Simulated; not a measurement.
# HfS2 (P-3m1): convergence with ecutrho ratio

Aim: find how far ecutrho ratio must go before the results for HfS2 settle, at PBE. This setting moves, with any that are tied to it; all else stays.

Everything below comes from runs of the program. Logs are shortened: lines on timing, memory, paths and dates and some standing lists are left out, and cuts for length are marked.

### 1 Starting point

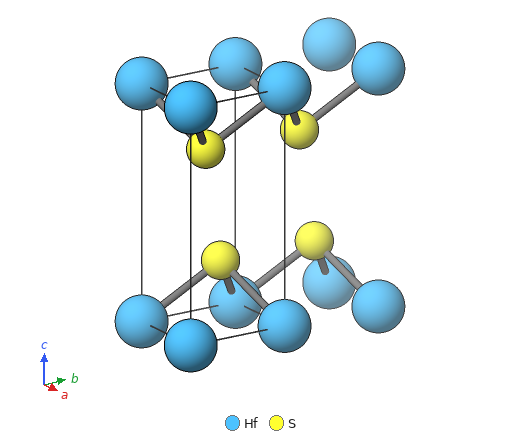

The structure, seen slightly off an axis (hafnium blue, sulfur yellow).

The cell is a database's computed one.

### 2 With ecutrho ratio 4

input.yaml reads:

```yaml
crystal:
  lattice:
    - [3.63966418, 0.0, 0.0]
    - [-1.81983209, 3.1520416411, 0.0]
    - [0.0, 0.0, 6.05556247]
  atoms:
    - { symbol: Hf, position: [0.0, 0.0, 0.0] }
    - { symbol: S, position: [0.3333333333, 0.6666666667, 0.23604795] }
    - { symbol: S, position: [0.6666666667, 0.3333333333, 0.76395205] }
hamiltonian:
  xc: pbe
  pseudopotentials: { kind: nc_fr, accuracy: standard }
magnetization:
  noncollinear: true
  spin_orbit: true
kpoints:
  mp_grid: { grid: [7, 7, 4] }
scf:
  occupations: { method: gaussian, width: 0.1 }
output:
  forces: true
  stress: true
  eigenvalues: true
basis:
  ecutrho_ratio: 4
```

Potentials or basis: PseudoDojo standard (PBE files).

Launch:

```bash
> dft run input.yaml --threads 2 --pin off --max-ram 5632MiB --backend cpu --events-out ev --progress --plain --runs-dir out
```

It took 12 s on 2 threads of Arm Neoverse V1, shared host; peak memory 0.6 GiB.

Results:

- Free energy: -2143.7417 eV
- Pressure: 1.7 GPa
- Largest force: 0.192 eV/Å
- Band gap on the k mesh: 1.22 eV, indirect (least direct gap 1.94 eV)

### 3 With ecutrho ratio 5

Changes to input.yaml since step 2:

```diff
@@ -24,2 +24,2 @@
 basis:
-  ecutrho_ratio: 4
+  ecutrho_ratio: 5
```

Potentials or basis: PseudoDojo standard (PBE files).

Launch:

```bash
> dft run input.yaml --threads 2 --pin off --max-ram 5632MiB --backend cpu --events-out ev --progress --plain --runs-dir out
```

It took 12 s on 2 threads of Arm Neoverse V1, shared host; peak memory 0.63 GiB.

Results:

| Quantity | Value |
| --- | --- |
| Free energy | -2143.7417 eV |
| Pressure | 1.7 GPa |
| Largest force | 0.192 eV/Å |
| Band gap on the k mesh | 1.22 eV, indirect (least direct gap 1.94 eV) |

### 4 With ecutrho ratio 6

Changes to input.yaml since step 3:

```diff
@@ -24,2 +24,2 @@
 basis:
-  ecutrho_ratio: 5
+  ecutrho_ratio: 6
```

Launch:

```bash
> dft run input.yaml --threads 2 --pin off --max-ram 5632MiB --backend cpu --events-out ev --progress --plain --runs-dir out
```

It took 12 s on 2 threads of Arm Neoverse V1, shared host; peak memory 0.7 GiB.

What came out:

```
Free energy            : -2143.7417 eV
Pressure               : 1.7 GPa
Largest force          : 0.192 eV/Å
Band gap on the k mesh : 1.22 eV, indirect (least direct gap 1.94 eV)
```

### 5 With ecutrho ratio 8

Changes to input.yaml since step 4:

```diff
@@ -24,2 +24,2 @@
 basis:
-  ecutrho_ratio: 6
+  ecutrho_ratio: 8
```

Launch:

```bash
> dft run input.yaml --threads 2 --pin off --max-ram 5632MiB --backend cpu --events-out ev --progress --plain --runs-dir out
```

Run time: 13 s. Hardware: 2 threads of Arm Neoverse V1, shared host; peak memory 0.76 GiB.

The run converged. Its results:

| Property | Result |
| --- | --- |
| Free energy | -2143.7417 eV |
| Pressure | 1.7 GPa |
| Largest force | 0.192 eV/Å |
| Band gap on the k mesh | 1.22 eV, indirect (least direct gap 1.94 eV) |

### 6 With ecutrho ratio 10

Changes to input.yaml since step 5:

```diff
@@ -24,2 +24,2 @@
 basis:
-  ecutrho_ratio: 8
+  ecutrho_ratio: 10
```

Potentials or basis: PseudoDojo standard (PBE files).

Launch:

```bash
> dft run input.yaml --threads 2 --pin off --max-ram 5632MiB --backend cpu --events-out ev --progress --plain --runs-dir out
```

Wall time 12 s (2 threads of Arm Neoverse V1, shared host); peak memory 0.88 GiB.

The run converged. Its results:

| Property | Result |
| --- | --- |
| Free energy | -2143.7417 eV |
| Pressure | 1.7 GPa |
| Largest force | 0.192 eV/Å |
| Band gap on the k mesh | 1.22 eV, indirect (least direct gap 1.94 eV) |

### 7 With ecutrho ratio 12

Changes to input.yaml since step 6:

```diff
@@ -24,2 +24,2 @@
 basis:
-  ecutrho_ratio: 10
+  ecutrho_ratio: 12
```

Potentials or basis: PseudoDojo standard (PBE files).

Launch:

```bash
> dft run input.yaml --threads 2 --pin off --max-ram 5632MiB --backend cpu --events-out ev --progress --plain --runs-dir out
```

Log:

```text
Warning: RAYON_NUM_THREADS=2 ignored (pool sized by the plan → 2); use --threads N
Engine: dft, aarch64-unknown-linux-gnu
Pseudopotentials: kind: nc_fr
Pseudopotential: Hf, nc_fr, valence charge 12, recommended cutoff 789.130201 eV (normal), Hf.nc_fr.paw (PseudoDojo's, or run here from an input of PseudoDojo's; its table is named by hamiltonian.pseudopotentials.accuracy)
Pseudopotential: S, nc_fr, valence charge 6, recommended cutoff 707.496042 eV (normal), S.nc_fr.paw (PseudoDojo's, or run here from an input of PseudoDojo's; its table is named by hamiltonian.pseudopotentials.accuracy)
Functional definition: PBE
  parameter kappa = 0.804
  parameter beta = 0.06672455060314922
  exchange = pbe_x(kappa = kappa, mu = beta*pi^2/3)
  correlation = pbe_c(beta = beta)
non-collinear run that drives no moment, with spin-orbit: no starting moment large enough to seed its density (crystal.atoms[].spin), no starting occupations that ask for one, no magnetisation constraint and no magnetic field, so the semilocal B_xc is pinned to zero
Crystal: 3 atoms, lattice volume = 69.472 Å³
Basis set: ecut = 789.130201 eV, 3489 PW (Γ), exchange–correlation on 120×120×200 points (8 copies of the dense FFT grid, shifted against one another)
Bands: 32, of which v1, the nominal top of the filled ones, is band 24 counted from 1 (23 counted from 0)
Symmetry: 12 space group operations + 12 with time reversal
Magnetic group: BNS 164.86 (UNI 1316), of the structure as read, at distance tolerance 4.1e-5 Å
k-points: 28 of 196
Projection manifold: j_resolved (fully-relativistic pseudo-atomic orbitals)
Non-local potential: Hf, projectors of the file, l = 0: 2, l = 1: 4, l = 2: 4, l = 3: 4
Non-local potential: S, projectors of the file, l = 0: 2, l = 1: 4, l = 2: 4
Initial density: superposition of atomic densities (chi_scale 0.1, normalization cell, long waves kept (reshape's long-wave potential 0.07 eV rms))
Initial wavefunctions: pseudopotential atomic-orbital guess
Functional: x = pbe(κ = 0.804, μ = 0.2195149727645171), c = pbe(β = 0.06672455060314922)
[... 18 lines left out ...]
Harris-Foulkes:  -2143.741694 eV  (|F-HF|=1.40e-7)
Internal energy: -2143.741694 eV  (E = F + TS)
E sigma→0 (E₀):  -2143.741694 eV
Fermi energy:    7.349860 eV
--- Per-component energies (eV) ---
  E_band       = -224.125663
  E_kinetic    = 603.815865
  E_local      = -1577.993368  (includes V_loc(G=0)·N_el)
  E_nonlocal   = 155.088694
  E_hartree    = 504.717886
  E_xc         = -562.452976
  E_vxc        = -414.472595  (∫ρ·V_xc dr)
  E_ewald      = -1266.917795
  E_smearing   = -0.000000  (= −TS)
  E_closure    = -0.000000  (closes the sum)
  Σ components = -2143.741694   (vs F -2143.741694, Δ=0.00e0)
--- Forces (eV/Å), atoms counted from 1 ---
  atom   1  Hf    -0.00000000     0.00000000     0.00000000
  atom   2  S      0.00000000    -0.00000000     0.19190101
  atom   3  S      0.00000000     0.00000000    -0.19190101
  max |Σ_I F_I| component: 8.33e-17 eV/Å
--- Stress (GPa, compression-positive) ---
        1.455412       0.000000       0.000000
        0.000000       1.455412       0.000000
        0.000000       0.000000       2.266459
  P = ⅓ Tr σ = 1.7258 GPa (17.258 kbar)
--- Band table (eV; the first three rows and the last of 28) ---
  k-point 0: bands = ["-55.0861", "-55.0861", "-29.3723", "-29.3723", "-21.6753", "-21.6753", "-21.5785", "-21.5785", "-6.2685", "-6.2685", "-4.6130", "-4.6130", "2.1857", "2.1857", "3.9530", "3.9530", "3.9877", "3.9877", "6.5458", "6.5458", "6.7067", "6.7067", "6.7489", "6.7489", "8.7318", "8.7318", "8.7758", "8.7758", "9.5008", "9.5008", "12.2506", "12.2506"]
  k-point 1: bands = ["-55.0861", "-55.0861", "-29.3723", "-29.3723", "-21.6754", "-21.6754", "-21.5785", "-21.5785", "-6.1956", "-6.1956", "-4.7445", "-4.7445", "2.5575", "2.5575", "3.9656", "3.9656", "4.0007", "4.0007", "5.9073", "5.9073", "6.5642", "6.5642", "6.7031", "6.7031", "8.7287", "8.7287", "8.7601", "8.7601", "9.6582", "9.6582", "12.4403", "12.4403"]
  k-point 2: bands = ["-55.0861", "-55.0861", "-29.3723", "-29.3723", "-21.6755", "-21.6755", "-21.5785", "-21.5785", "-6.1094", "-6.1094", "-4.8868", "-4.8868", "3.0798", "3.0798", "3.9784", "3.9784", "4.0139", "4.0139", "5.1199", "5.1199", "6.5175", "6.5175", "6.6580", "6.6580", "8.7189", "8.7189", "8.7444", "8.7444", "9.7356", "9.7356", "12.6041", "12.6041"]
  k-point 27: bands = ["-55.0792", "-55.0792", "-29.4093", "-29.4093", "-21.7538", "-21.7538", "-21.6867", "-21.6867", "-4.8237", "-4.8237", "-4.6939", "-4.6939", "2.6844", "2.6844", "3.0895", "3.0895", "3.6643", "3.6643", "4.5364", "4.5364", "4.9481", "4.9481", "5.2125", "5.2125", "9.3992", "9.3992", "9.8660", "9.8660", "10.6703", "10.6703", "12.4067", "12.4067"]
```

Wall time 13 s (2 threads of Arm Neoverse V1, shared host); peak memory 1 GiB.

What came out:

| Property | Result |
| --- | --- |
| Free energy | -2143.7417 eV |
| Pressure | 1.7 GPa |
| Largest force | 0.192 eV/Å |
| Band gap on the k mesh | 1.22 eV, indirect (least direct gap 1.94 eV) |

### 8 Summary

```
ecutrho ratio  energy less the tightest run, at zero smearing (meV/atom)  SCF cycles  CPU time (s)  peak memory (GiB)
            4                                                       0.00           8            24                0.6
            5                                                       0.00           8            24               0.63
            6                                                       0.00           8            24                0.7
            8                                                       0.00           8            25               0.76
           10                                                       0.00           8            25               0.88
           12                                                       0.00           8            25                  1
```

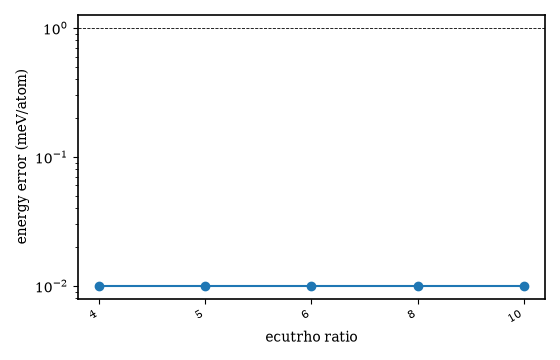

Size of the energy error against the tightest run, which is left out; errors under 0.01 meV/atom are drawn at 0.01, and the dashed line marks 1 meV/atom.

Against the tightest run, the energy stays within 1 meV/atom from 4 on. The tightest run that finished is the yardstick and may itself not be fully converged.

Caveats: odd divisions of the mesh miss points on the zone boundary, where band edges often lie, so the gap on the mesh can be too wide; this functional lacks dispersion, which binds the layers, so pressure and spacing across them come out too large.
